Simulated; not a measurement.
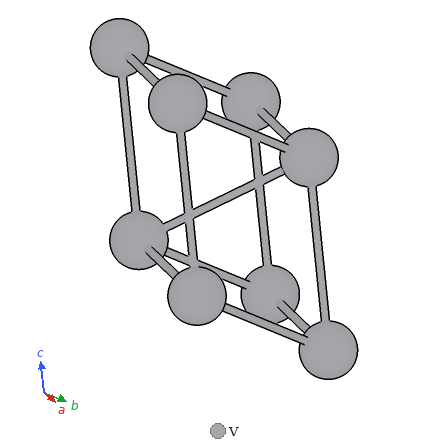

System: V, space group Im-3m (No. 229). The picture shows the cell.

The given structure:
```xyz
1
Lattice="-1.5130 1.5130 1.5130 1.5130 -1.5130 1.5130 1.5130 1.5130 -1.5130" Properties=species:S:1:pos:R:3 pbc="T T T"
V     0.0000    0.0000    0.0000
```

Calculation: deformation of a crystal at fixed volume, lengths along the axis scaled against those across it, fractional coordinates fixed, by plane-wave density functional theory with PAW datasets, free energies less that of the undisturbed cell, pressure positive in compression; scalar-relativistic. Level: PBE, no spin polarisation.

wave cutoff 420 eV; k mesh 24×24×24; occupations Gaussian; smearing width 0.15 eV; k shift (0, 0, 0) (mesh steps); start as given; path trigonal; axis direction (0.5774, 0.5774, 0.5774) (Cartesian unit vector).

Describe the result: the energy change and pressure against relative axial ratio. The relative axial ratio takes the values 0.50, 0.60, 0.71, 0.85, 0.93, 1.00, 1.08, 1.20, 1.41, 1.70, 2.00.

The energy change is 3305 meV/atom at relative axial ratio 0.50 and 868 meV/atom at 2.00; the lowest computed point is at relative axial ratio 1.00 (0 meV/atom), and no other minimum shows. The pressure goes from 82.5 GPa at relative axial ratio 0.50 to 8.8 GPa at 2.00, not monotonically, with a low of −5.0 GPa at 1.00, and changes sign near 0.76 and 1.41.

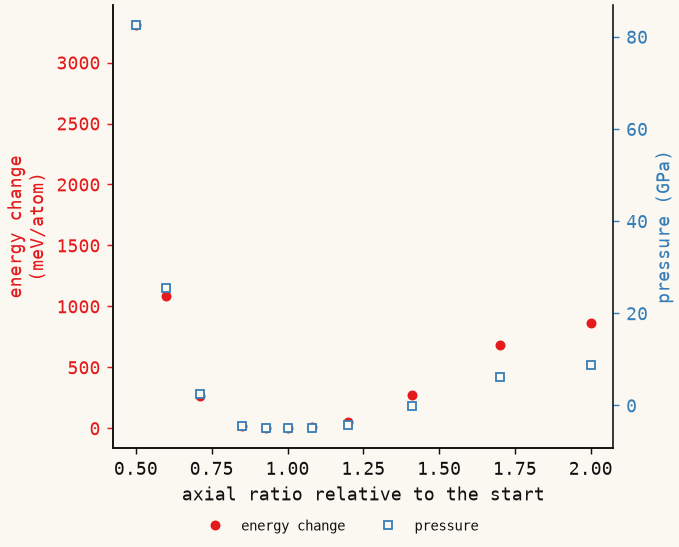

Limits of the calculation: atoms far too close at some points of the scan; reference crystal is not relaxed.

Cost: 11 of the runs behind this (PBE single point) took 4.6 to 24 s of wall time each (median 14 s), on one thread of Arm Neoverse V1. Launch command: `dft run input.yaml --threads 1 --pin off --max-ram 2560MiB --backend cpu --events-out ev --progress --plain --runs-dir out`. The hosts were shared, so the times are rough. The program was a development build.
